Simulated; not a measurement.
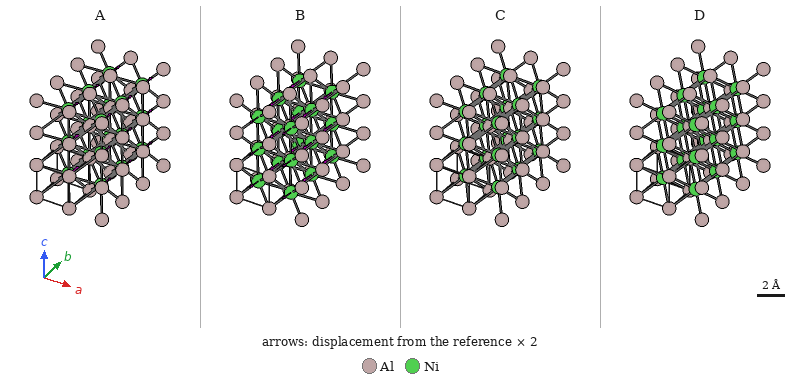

Energy scan for solid AlNi (Pm-3m), in which the whole Ni sublattice is shifted rigidly, towards the nearest copy of atom 1 (Al) at 2.479 Å, all else fixed. A ball-and-stick model of the cell of the calculation, repeated 2 × 3 × 3 with one cell outlined, seen from a free direction. Purple arrows: displacements from the reference.

The calculation used DFT PBEsol, scalar-relativistic, plane waves, PAW. Set-up: plane-wave cutoff 420 eV; k-point mesh 20 × 20 × 20; occupations gaussian; smearing width 0.15 eV; no spin polarisation. Energies (free energies at the smearing named) are counted from the relaxed crystal.

> Order these geometries by energy, lowest first.

Lowest first: D (the displacement 0.00 Å, 0 meV/cell), C (the displacement −0.25 Å, 208 meV/cell), B (the displacement 0.4375 Å, 733 meV/cell), A (the displacement −0.50 Å, 1018 meV/cell). Over the whole scan: the lowest computed point lies at the displacement 0.00 Å (0 meV/cell). The end points stand at 1018 meV/cell (−0.50 Å) and 1018 meV/cell (0.50 Å). A fit over the points gives a curvature at zero of about 6.3 eV/Å² per cell. The well is symmetric. At the highest point the shortest interatomic distance is 1.98 Å, against 2.48 Å in the reference. The distortion takes the space group from Pm-3m to R3m.

Limits of the set-up: an element that often carries a moment was run without spin polarisation.

Time and hardware: 9 of the runs behind this (PBEsol single point; inputs of 2 atoms) took 2.8 to 51 s of wall time each (median 44 s), on 1 to 2 threads of Arm Neoverse V2 or Intel Xeon at 2.5 GHz (Skylake/Cascade Lake). Launch command of the longest: `dft run input.yaml --threads 1 --pin off --max-ram 2560MiB --backend cpu --events-out ev --progress --plain --runs-dir out`. The hosts were shared, so the times are rough. The program was a development build.
